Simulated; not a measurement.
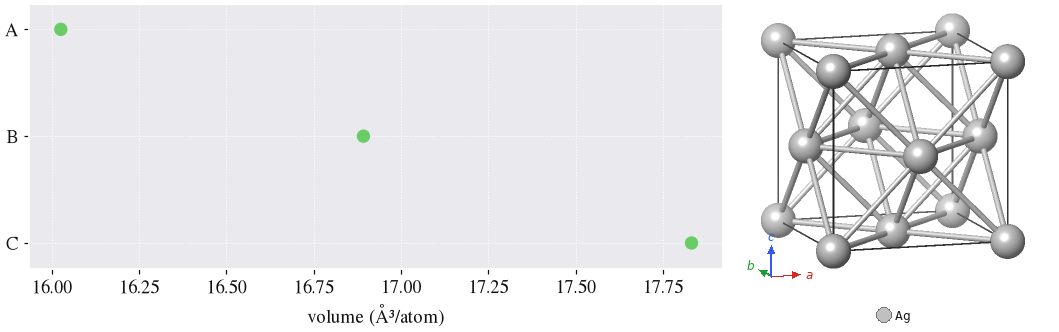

Plotted: volume by functional for Ag, space group Fm-3m (No. 225). The labels are replaced by letters. In alphabetical order the cases are: LDA; PBE; PBE+D3(BJ). The conventional cell is drawn beside the plot.

Starting cell:
```yaml
crystal:
  lattice:
    - [0.00000, 2.04275, 2.04275]
    - [2.04275, 0.00000, 2.04275]
    - [2.04275, 2.04275, 0.00000]
  atoms:
    - { symbol: Ag, position: [0.00000, 0.00000, 0.00000] }
```

Method: volume and cell lengths of one structure relaxed by several density functionals; plane waves with PAW datasets, Γ-centred k mesh. All runs: no spin polarisation.

```
       setting     value
   occupations  Gaussian
smearing width    0.1 eV
```

The space group named is that of the starting cell.

Which letter stands for which functional?

A: LDA (16.0 Å³/atom); B: PBE+D3(BJ) (16.9 Å³/atom); C: PBE (17.8 Å³/atom).

Timing: 3 of the runs behind this took 13 to 18 s of wall time each, on one thread of Intel Xeon Platinum 8259CL (Skylake/Cascade Lake) or Intel Xeon Platinum 8375C (Ice Lake). The hosts were shared with other jobs. The program was a development build.
